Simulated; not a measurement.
The coordinates of a crystal:

```cif
data_structure
_symmetry_space_group_name_H-M 'P 1'
_symmetry_Int_Tables_number 1
_cell_length_a 4.5688
_cell_length_b 4.3357
_cell_length_c 7.9655
_cell_angle_alpha 90.000
_cell_angle_beta 90.000
_cell_angle_gamma 90.000
_cell_volume 157.79
loop_
_atom_site_label
_atom_site_type_symbol
_atom_site_fract_x
_atom_site_fract_y
_atom_site_fract_z
_atom_site_occupancy
Na1 Na 0.25000 0.50000 0.27112 1
Na2 Na 0.75000 0.50000 0.72888 1
I1 I 0.25000 0.00000 0.73865 1
I2 I 0.75000 0.00000 0.26135 1
```

What crystal do these data define?

Answer. Its composition is NaI. Its lattice is primitive orthorhombic, its space group Pmma (No. 51). One cell contains 2 Na, 2 I, 4 atoms in all. Na is linked to four I in a square planar arrangement at 3.15 Å. Each I atom has four Na in a square planar arrangement at 3.15 Å around it. The contacts within bonding distance build NaI layers parallel to (001).

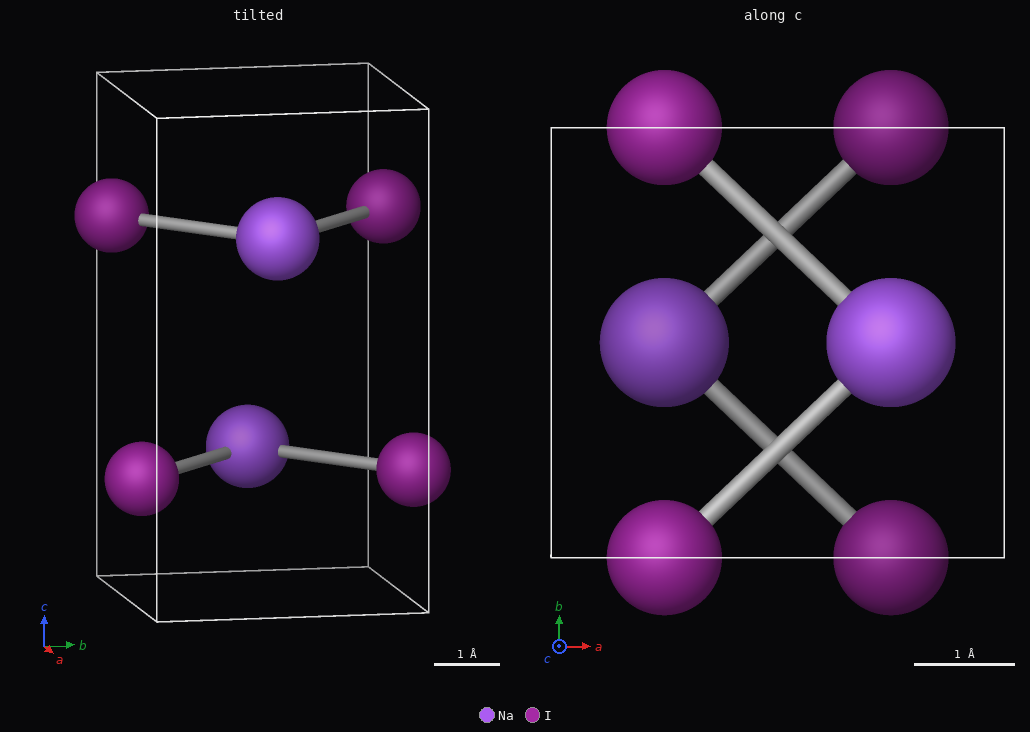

Shown here is a ball-and-stick view of the crystal, taken slightly off an axis and along the c axis. The conventional unit cell is outlined; an atom on or near a face, edge or corner is repeated at each equivalent position. Colours: sodium purple, iodine pink.

The structure was taken from a structure listed in the Materials Project. The cell was then strained or its atoms displaced on purpose. It was run through an electronic-structure code as a DFT input.

Time and hardware: the PBE single point behind this (4 atoms in its input) took 9.2 s on one thread (processor not recorded). The program was a development build.
